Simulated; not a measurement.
## Run report: MoPt2, phonon calculation (part 1 of 2)

System: MoPt2 (Immm, 3 atoms in the cell).
Method: DFT PBEsol, scalar-relativistic, plane waves, PAW, no spin polarisation.

The structure derives from an entry of the Crystallography Open Database. It belongs to a series of runs on one base structure; here: electron-phonon coupling, resistivity and closed forms of Tc. Figures and captions count atoms from 1; the log counts them from 0 in places.

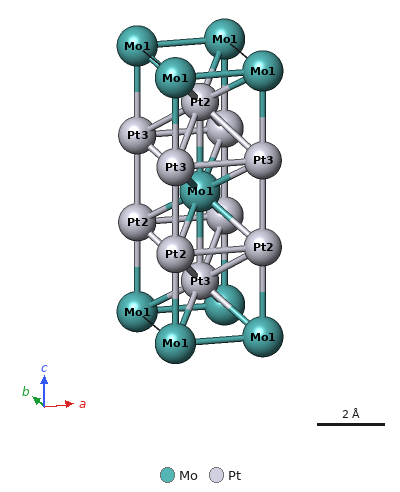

**Figure 1.** The structure as given in the input (ball-and-stick view of the cell 2 times as large as that of the calculation, set on its symmetry axes, seen slightly off an axis; atoms are numbered from 1 in the order of the input). Near neighbours in the crystal (not all of them lie inside the picture): Mo has 2 Mo at 2.75 Å and 10 Pt at 2.75 to 2.78 Å; Pt has 5 Mo at 2.75 to 2.78 Å and 7 Pt at 2.70 to 2.79 Å.

Input:
```yaml
crystal:
  lattice:
    - [-1.373072609, 1.9656977059, 4.1307961459]
    - [1.373072609, -1.9656977059, 4.1307961459]
    - [1.373072609, 1.9656977059, -4.1307961459]
  atoms:
    - { symbol: Mo, position: [0.0, 0.0, 0.0] }
    - { symbol: Pt, position: [0.3365111597, 0.3365111597, 0.0] }
    - { symbol: Pt, position: [0.6634888403, 0.6634888403, 0.0] }
basis:
  ecutwfc: 420
  ecutrho_ratio: 4
kpoints:
  mp_grid: { grid: [14, 14, 14] }
hamiltonian:
  xc: pbesol
scf:
  occupations: { method: methfessel_paxton, width: 0.2 }
output: {}
phonons:
  supercell: [2, 2, 2]
  qpath:
    path:
      - [[0.0, 0.0, 0.0], [0.5, 0.5, -0.5], [0.27762228, 0.72237772, -0.27762228]]
      - [[-0.27762228, 0.27762228, 0.27762228], [0.0, 0.0, 0.0], [0.30661167, -0.30661167, 0.30661167]]
      - [[0.69338833, 0.30661167, -0.30661167], [0.5, 0.5, -0.5]]
      - [[0.0, 0.0, 0.0], [0.0, 0.5, 0.0], [0.25, 0.25, 0.25], [0.5, 0.0, 0.0], [0.0, 0.0, 0.0], [0.0, 0.0, 0.5], [0.25, 0.25, 0.25]]
    npoints: 6
  electrical_resistivity: { mesh: [28, 28, 28], temperatures: [50, 100, 200, 300, 500] }
  superconductivity: { mesh: [28, 28, 28], eliashberg_equations: false }
```

Hardware: 8 threads of Intel Xeon @ 2.50GHz (Skylake/Cascade Lake), 189 GiB of memory available, shared host.

Launch command:
```bash
dft run input.yaml --threads 8 --pin off --max-ram 15360MiB --backend cpu --events-out ev --progress --plain --runs-dir out
```

What the program printed:
```
Warning: phonons: the dynamical matrix that this run interpolates holds no multipole term above the dipole-dipole one, and a site of this crystal is no centre of inversion, so its interpolated transverse optical and acoustic branches and sound speeds can stay off near Gamma, and the density of states and the thermodynamics with them. What a run solves at a wave vector of phonons.qpoints, Gamma apart, where the deck admits one, is free of this, and under fd what a larger phonons.supercell samples
Engine: dft, x86_64-unknown-linux-gnu
Pseudopotentials: kind: paw
Pseudopotential: Mo, paw, valence charge 14, recommended cutoff 420 eV (normal), Mo.paw
Pseudopotential: Pt, paw, valence charge 18, recommended cutoff 420 eV (normal), Pt.paw
Functional definition: PBEsol
  exchange = pbesol_x
  correlation = pbesol_c
Crystal: 24 atoms, lattice volume = 356.775 Å³
Basis set: ecut = 420 eV, 6947 PW (Γ), exchange–correlation on 128×128×128 points (8 copies of the dense FFT grid, shifted against one another)
Bands: 240, of which v1, the nominal top of the filled ones, is band 200 counted from 1 (199 counted from 0)
Symmetry: 64 space group operations
k-points: 64 of 343
Non-local potential: Mo, projectors of the file, l = 0: 3, l = 1: 2, l = 2: 2, l = 3: 1
Non-local potential: Pt, projectors of the file, l = 0: 3, l = 1: 2, l = 2: 2, l = 3: 1
PAW form: soft (Blöchl's): semilocal exchange-correlation on the pseudo side does not see the compensation charge
PAW frozen core: Mo, regenerated for the run's functional, and the local potential with it (the file was generated under x = pbe(κ = 0.804, μ = 0.2195149727645171), c = pbe(β = 0.06672455060314922))
PAW frozen core: Pt, regenerated for the run's functional, and the local potential with it (the file was generated under x = pbe(κ = 0.804, μ = 0.2195149727645171), c = pbe(β = 0.06672455060314922))
PAW one-centre angular grid: Mo, 590 points (default); XC on 64 Gauss nodes
PAW one-centre angular grid: Pt, 590 points (default); XC on 64 Gauss nodes
Initial density: handed on by an earlier stage of this run
Initial wavefunctions: those handed on with the density
Functional: x = pbesol(κ = 0.804, μ = 0.12345679012345678), c = pbesol(β = 0.046)
SCF iter   1: F=—  HF=-237330.438766 eV  |F-HF|=—  |Δ(HF+E_count)|=         —  Δρ=4.17e-8  dr2=6.11e-12  ethr=1.00e-12  ⟨swp⟩=3.0  Hψ=38809  notcnv=0
preconditioner: auto → Kerker (q_TF=auto, 2.781 Å⁻¹)  [metal: Δε(μ)=0.002 eV  Ē_g=6.439 eV  σ=0.200 eV  W_gap=0.01  n_scr=142 (ndim 8)  ℏωp=28.4 eV  f_vac=0.000  D(μ)=16.83/eV (n_scr^D=162)]
SCF iter   2: F=-237330.438766 eV  HF=-237330.438766 eV  |F-HF|=5.82e-11  |Δ(HF+E_count)|=    0.00e0  S|Δr|=    0.00e0  Δρ=2.68e-8  dr2=2.73e-12  ethr=1.00e-12  ⟨swp⟩=2.0  Hψ=28417  notcnv=0
SCF 1 converged in 2 iterations: F = -237330.438766 eV  dr2 = 2.73e-12
  greatest PAW one-centre occupation: 1.000 electrons in one spin orbital (limit 2), on the Pt atom at site 23 (counted from 0), in its partial waves of l = 0
Crystal: 3 atoms, lattice volume = 44.597 Å³
Basis set: ecut = 420 eV, 851 PW (Γ), exchange–correlation on 64×64×64 points (8 copies of the dense FFT grid, shifted against one another)
Bands: 30, of which v1, the nominal top of the filled ones, is band 25 counted from 1 (24 counted from 0)
Symmetry: 8 space group operations
k-points: 428 of 2744
Initial density: read from a saved state, or passed on in memory by an earlier SCF of this step, an earlier step, the calling program or the single point that the run made first
Initial wavefunctions: pseudopotential atomic-orbital guess
iter 1 solved again at ethr=3.19e-8 eV; its pass at ethr=3.10e-3 eV (dr2=1.60e-5 eV) is discarded
SCF iter   1: F=—  HF=-29666.304843 eV  |F-HF|=—  |Δ(HF+E_count)|=         —  Δρ=5.07e-7  dr2=4.01e-11  ethr=3.19e-8  ⟨swp⟩=3.2  Hψ=77894  notcnv=0
eigensolver tolerance schedule: the retry pair's looser diagonalisation over-reported the residual by 397957.27 of it (diagonalisation noise at an unbounded share of the residual, at the tolerance the schedule requests for it); recorded, not acted on — ethr = c·dr2/N_el stays at c = 1.0e-1
preconditioner: auto → Kerker (q_TF=auto, 2.781 Å⁻¹)  [metal: Δε(μ)=0.002 eV  Ē_g=6.441 eV  σ=0.200 eV  W_gap=0.01  n_scr=10 (ndim 8)  ℏωp=28.4 eV  f_vac=0.000  D(μ)=2.10/eV (n_scr^D=18)]
SCF iter   2: F=-29666.304846 eV  HF=-29666.304846 eV  |F-HF|=1.09e-11  |Δ(HF+E_count)|=   2.93e-6  S|Δr|=    0.00e0  Δρ=2.52e-7  dr2=9.91e-12  ethr=1.00e-12  ⟨swp⟩=5.9  Hψ=44142  notcnv=0
SCF 2 converged in 2 iterations: F = -29666.304846 eV  dr2 = 9.91e-12
[... from here on the iterations of each SCF are left out, up to the last one ...]
phonons: the bands overlap, so this run is a metal and interpolates without the dipole-dipole term. If the crystal is really an insulator or semiconductor, its LO-TO splitting is missing
Symmetry: 4 space group operations
k-points: 64 of 343 (time reversal used)
SCF 3 converged in 7 iterations: F = -237330.438748 eV  dr2 = 3.24e-12
Symmetry: 2 space group operations
k-points: 100 of 343 (time reversal used)
SCF 4 converged in 8 iterations: F = -237330.438726 eV  dr2 = 3.69e-13
SCF 5 converged in 7 iterations: F = -237330.438720 eV  dr2 = 9.02e-13
preconditioner: auto → Kerker (q_TF=auto, 2.781 Å⁻¹)  [metal: Δε(μ)=0.002 eV  Ē_g=6.439 eV  σ=0.200 eV  W_gap=0.01  n_scr=142 (ndim 8)  ℏωp=28.4 eV  f_vac=0.000  D(μ)=16.84/eV (n_scr^D=162)]
SCF 6 converged in 7 iterations: F = -237330.438739 eV  dr2 = 3.88e-12
SCF 7 converged in 4 iterations: F = -237330.438703 eV  dr2 = 3.96e-12
Initial density: superposition of atomic densities (neutral atoms: chi_scale 0, normalization atom), corrected by the library's trained network
SCF iter   1: F=—  HF=-29666.306621 eV  |F-HF|=—  |Δ(HF+E_count)|=         —  Δρ=7.57e-3  dr2=2.03e-2  ethr=1.77e-3  ⟨swp⟩=4.9  Hψ=44478  notcnv=0
preconditioner: auto → Kerker (q_TF=auto, 2.781 Å⁻¹)  [metal: Δε(μ)=0.005 eV  Ē_g=6.441 eV  σ=0.200 eV  W_gap=0.02  n_scr=10 (ndim 8)  ℏωp=28.4 eV  f_vac=0.000  D(μ)=2.09/eV (n_scr^D=18)]
SCF iter   2: F=—  HF=-29666.305694 eV  |F-HF|=—  |Δ(HF+E_count)|=   9.28e-4  S|Δr|=    0.00e0  Δρ=3.85e-3  dr2=4.92e-3  ethr=4.06e-5  ⟨swp⟩=1.9  Hψ=19593  notcnv=0
SCF iter   3: F=—  HF=-29666.304848 eV  |F-HF|=—  |Δ(HF+E_count)|=   8.45e-4  S|Δr|=    0.00e0  Δρ=5.26e-4  dr2=7.86e-5  ethr=9.84e-6  ⟨swp⟩=2.0  Hψ=17687  notcnv=0
SCF iter   4: F=—  HF=-29666.304844 eV  |F-HF|=—  |Δ(HF+E_count)|=   4.46e-6  S|Δr|=    0.00e0  Δρ=1.01e-4  dr2=5.09e-6  ethr=1.57e-7  ⟨swp⟩=2.5  Hψ=21683  notcnv=0
SCF iter   5: F=—  HF=-29666.304844 eV  |F-HF|=—  |Δ(HF+E_count)|=   1.67e-8  S|Δr|=    0.00e0  Δρ=2.60e-5  dr2=1.98e-7  ethr=1.02e-8  ⟨swp⟩=1.4  Hψ=16555  notcnv=0
SCF iter   6: F=—  HF=-29666.304846 eV  |F-HF|=—  |Δ(HF+E_count)|=   1.66e-6  S|Δr|=    0.00e0  Δρ=7.54e-6  dr2=2.30e-8  ethr=3.97e-10  ⟨swp⟩=2.5  Hψ=19155  notcnv=0
SCF iter   7: F=—  HF=-29666.304846 eV  |F-HF|=—  |Δ(HF+E_count)|=   3.07e-9  S|Δr|=    0.00e0  Δρ=1.12e-6  dr2=6.53e-10  ethr=4.61e-11  ⟨swp⟩=2.1  Hψ=22502  notcnv=0
SCF iter   8: F=-29666.304846 eV  HF=-29666.304846 eV  |F-HF|=2.18e-11  |Δ(HF+E_count)|=  7.28e-11  S|Δr|=    0.00e0  Δρ=2.06e-7  dr2=1.74e-11  ethr=1.00e-12  ⟨swp⟩=3.0  Hψ=30493  notcnv=0
SCF 8 converged in 8 iterations: F = -29666.304846 eV  dr2 = 1.74e-11
NSCF: frozen V_eff on 3060 k-points
SCF converged after 2 iterations
Stability not checked: this state was not tested for a lower state beside it, because cold or Methfessel-Paxton smearing, or corrected tetrahedra, fill the levels in a way that the test cannot read (fill_not_monotonic; see scf.lower_state_search)
Free energy (F): -237330.438766 eV
Harris-Foulkes:  -237330.438766 eV  (|F-HF|=5.82e-11)
Internal energy: -237330.412006 eV  (E = F + TS)
E sigma→0 (E₀):  -237330.432076 eV
Entropy (-TS):   -0.026759 eV (-1.115 meV/atom)
Fermi energy:    23.471265 eV
--- Per-component energies (eV) ---
  E_band       = -2393.959325
  E_kinetic    = 13749.782636
  E_local      = -29741.521788  (includes V_loc(G=0)·N_el)
  E_nonlocal   = 4378.724980
  E_hartree    = 10862.034003
  E_xc         = -5642.138031
  E_vxc        = -6689.365437  (∫ρ·V_xc dr)
  E_paw        = -174206.891082  (= ΣΔE_a)
  E_vpaw       = -5815.650920  (= ΣTr[D̂ρ^β])
  E_aug_tail   = 0.003179  (compensation charges beyond the density's cutoff)
  E_ewald      = -56736.671996
  E_core_change = 6.266094  (= ΣΔE_core)
  E_smearing   = -0.026759  (= −TS)
  E_closure    = 0.000000  (closes the sum)
  Σ components = -237330.438766   (vs F -237330.438766, Δ=0.00e0)
--- Forces (eV/Å), atoms counted from 1 ---
  atom   1  Mo    -0.00000000    -0.00000000    -0.00000000
  atom   2  Pt    -0.00000000     0.00000000     0.01011187
  atom   3  Pt     0.00000000     0.00000000    -0.01011187
  atom   4  Mo    -0.00000000    -0.00000000     0.00000000
  atom   5  Pt    -0.00000000     0.00000000     0.01011187
  atom   6  Pt     0.00000000    -0.00000000    -0.01011187
  atom   7  Mo    -0.00000000     0.00000000    -0.00000000
  atom   8  Pt    -0.00000000     0.00000000     0.01011187
  atom   9  Pt    -0.00000000     0.00000000    -0.01011187
  atom  10  Mo    -0.00000000    -0.00000000    -0.00000000
  atom  11  Pt     0.00000000     0.00000000     0.01011187
  atom  12  Pt    -0.00000000    -0.00000000    -0.01011187
  atom  13  Mo     0.00000000    -0.00000000     0.00000000
  atom  14  Pt    -0.00000000    -0.00000000     0.01011187
  atom  15  Pt     0.00000000     0.00000000    -0.01011187
  atom  16  Mo    -0.00000000     0.00000000    -0.00000000
  atom  17  Pt    -0.00000000     0.00000000     0.01011187
  atom  18  Pt     0.00000000     0.00000000    -0.01011187
  atom  19  Mo    -0.00000000    -0.00000000    -0.00000000
  atom  20  Pt     0.00000000    -0.00000000     0.01011187
  atom  21  Pt    -0.00000000     0.00000000    -0.01011187
  atom  22  Mo     0.00000000    -0.00000000     0.00000000
  atom  23  Pt     0.00000000    -0.00000000     0.01011187
  atom  24  Pt    -0.00000000     0.00000000    -0.01011187
  max |Σ_I F_I| component: 9.19e-17 eV/Å
--- Band table (eV; the first three rows and the last of 64) ---
  k-point 0: bands = ["-75.5399", "-75.5317", "-75.5298", "-75.5298", "-75.5216", "-75.5216", "-75.5198", "-75.5170", "-75.5170", "-75.5170", "-75.5170", "-75.5116", "-75.5090", "-75.5090", "-75.5089", "-75.5089", "-37.9251", "-37.9246", "-37.9246", "-37.9230", "-37.8197", "-37.8197", "-37.8178", "-37.8178", "-29.8791", "-29.8791", "-29.8693", "-29.8693", "-29.8693", "-29.8659", "-29.8659", "-29.8504", "-29.8504", "-29.8386", "-29.8386", "-29.8340", "-29.8153", "-29.7976", "-29.7976", "-29.7884",
      "-29.7884", "-29.7774", "-29.7373", "-29.7373", "-29.7028", "-29.7011", "-29.7011", "-29.6844", "-29.6844", "-29.6640", "-29.6640", "-29.6585", "-29.6585", "-29.6403", "-29.6403", "-29.6342", "-29.6342", "-29.6258", "-29.6154", "-29.6138", "-29.6138", "-29.6069", "-29.5952", "-29.5952", "-29.5828", "-29.5684", "-29.5425", "-29.5425", "-29.5282", "-29.5282", "-29.5027", "-29.4883", "-12.3604", "-12.3604", "-12.3531", "-12.3531", "-12.1006", "-12.0877", "-12.0842", "-12.0842",
      "-12.0538", "-12.0538", "-12.0281", "-12.0245", "-11.9892", "-11.9892", "-11.9836", "-11.9836", "-11.9430", "-11.9430", "-11.9310", "-11.9310", "-11.4675", "-11.4675", "-11.4667", "-11.4654", "13.5081", "15.5725", "15.8843", "15.8843", "15.9650", "16.0163", "16.0163", "16.1335", "16.1335", "16.1820", "16.1820", "16.5778", "16.6898", "16.6898", "17.0871", "17.1283", "17.4833", "17.4833", "17.5001", "17.5001", "17.6345", "17.6345", "17.7758", "17.7758",
      "17.8026", "17.8026", "17.9309", "17.9566", "17.9566", "18.2220", "18.2223", "18.2223", "18.4082", "18.4414", "18.4414", "18.5343", "18.5343", "18.5697", "18.5697", "18.5843", "18.5843", "18.6285", "18.8590", "18.8590", "19.1458", "19.1458", "19.1812", "19.2379", "19.2379", "19.4159", "19.4649", "19.4649", "19.5098", "19.5133", "19.5133", "19.5298", "19.6386", "19.6386", "19.6659", "19.6659", "19.7597", "19.8716", "19.8716", "20.3429",
      "20.4347", "20.4347", "20.4719", "20.5117", "20.7887", "20.7887", "20.9048", "20.9048", "21.1115", "21.1341", "21.1341", "21.3371", "21.3484", "21.3707", "21.3707", "21.3833", "21.4094", "21.5231", "21.5231", "21.7220", "21.9465", "21.9465", "22.0236", "22.0236", "22.3240", "22.5286", "22.5286", "22.6568", "22.6591", "22.9764", "22.9764", "22.9769", "22.9769", "23.1964", "23.1964", "23.1969", "23.1969", "23.5278", "23.5278", "24.0497",
      "24.0497", "24.0811", "24.0811", "24.1165", "24.1165", "24.2992", "24.2992", "24.4836", "24.5667", "24.5667", "24.8541", "24.8541", "24.9796", "24.9796", "25.0526", "25.1463", "25.2690", "25.2690", "25.3164", "25.3164", "25.3291", "25.4200", "25.4618", "25.4896", "25.4896", "25.5461", "25.5461", "25.7899", "25.7899", "25.8397", "26.3041", "26.3041", "27.7185", "28.4079", "28.4079", "28.7214", "28.7214", "30.0252", "30.1349", "30.1349"]
```

The PBEsol phonon run behind this took 55 min on 8 threads of Intel Xeon at 2.5 GHz (Skylake/Cascade Lake). The machine was shared with other jobs. The program was a development build.
